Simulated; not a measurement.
System: Li₂S, space group Fm-3m (No. 225).

Input file:
```
crystal:
  lattice:
    - [0.0, 2.8271126536, 2.8271126536]
    - [2.8271126536, 0.0, 2.8271126536]
    - [2.8271126536, 2.8271126536, 0.0]
  atoms:
    - { symbol: Li, position: [0.25, 0.25, 0.25] }
    - { symbol: Li, position: [0.75, 0.75, 0.75] }
    - { symbol: S, position: [0.0, 0.0, 0.0] }
kpoints:
  mp_grid: { grid: [6, 6, 6] }
hamiltonian:
  xc: pbesol
scf:
  occupations: { method: fixed }
phonons:
  method: dfpt
  dielectric: true
  qpoints: [[0, 0, 0]]
  rigid_motions: translations
```

Command:
```bash
dft run input.yaml --threads 2 --pin off --max-ram 2211MiB --backend cpu --events-out ev --progress --plain --runs-dir out
```

Method: perturbation theory at the zone centre of a relaxed insulator, optical modes (intensities summed over a level), dielectric tensors and Born charges, a negative frequency is imaginary, spin-unpolarised plane waves. Level: PBEsol.

- periodic directions: 3
- potentials: PAW
- wave cutoff: 420 eV
- k mesh: 6×6×6

Describe the result: the infrared spectrum of the zone-centre phonons.

The strongest infrared line is at 335.0 cm⁻¹, the only infrared-active level.

| frequency (cm⁻¹) | degeneracy | infrared ((debye/Å)²/amu) |
| --- | --- | --- |
| 335.0 | 3 | 24.9 |
| 384.8 | 3 | 0 |

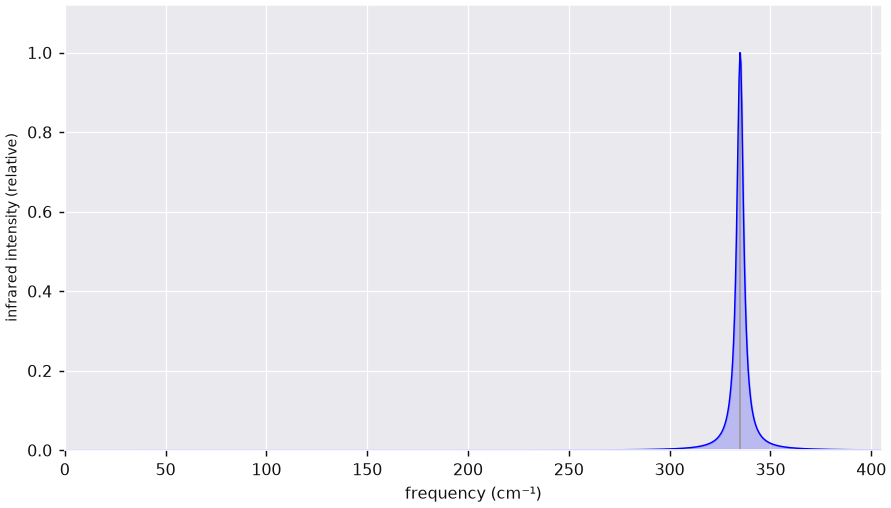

Lines are broadened by Lorentzians of 4 cm⁻¹ full width; the spectrum is scaled to its strongest line. These are zero-field (TO) frequencies; inactive modes don't show.

Cost: the PBEsol phonon run behind this took 8.2 s on 2 threads (processor not recorded). The program was a development build.
